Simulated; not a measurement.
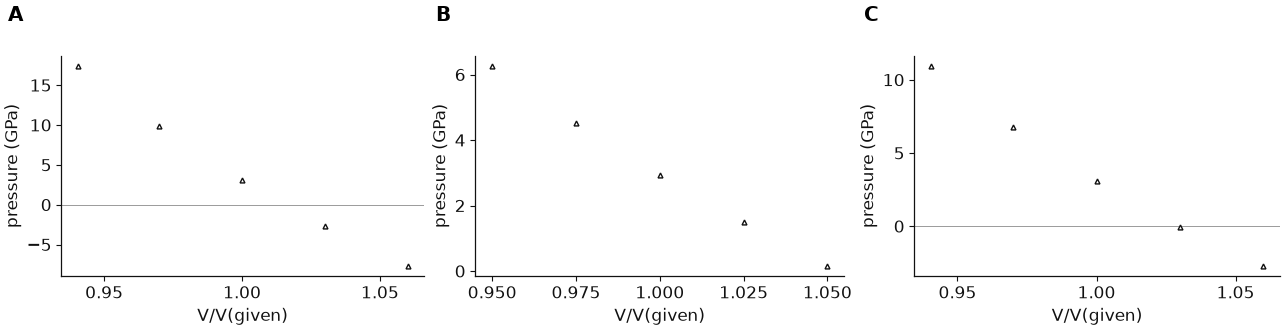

Each panel shows the pressure against V/V(given) for one of these solids: Sc, Fm-3m (No. 225), 23.4 Å³/atom; ScS, Fm-3m (No. 225), 17.2 Å³/atom; Ta, Im-3m (No. 229), 18.0 Å³/atom.

Computed with an electronic-structure code: periodic Kohn-Sham DFT of a crystal at fixed atoms, scaled to the stated factor times the given cell; pressure positive in compression, energy less spherical unpolarised free atoms. Level: PBE.

### Which panel belongs to which solid?

A is Ta (pressure from −7.7 GPa to 17.4 GPa); B is Sc (pressure from 0.158 GPa to 6.270 GPa); C is ScS (pressure from −2.7 GPa to 11.0 GPa).

For Sc, limits of the calculation: the volumes run don't bracket the minimum of the energy, so any equilibrium value is extrapolated.

For Ta, limits of the calculation: no spin-orbit coupling on heavy atoms.

Time and hardware: 15 timed runs behind this took 1.9 to 16 s of wall time each (median 3.2 s), on one thread of Intel Xeon Platinum 8375C (Ice Lake), where recorded. Some hosts were shared with other jobs. The program was a development build.
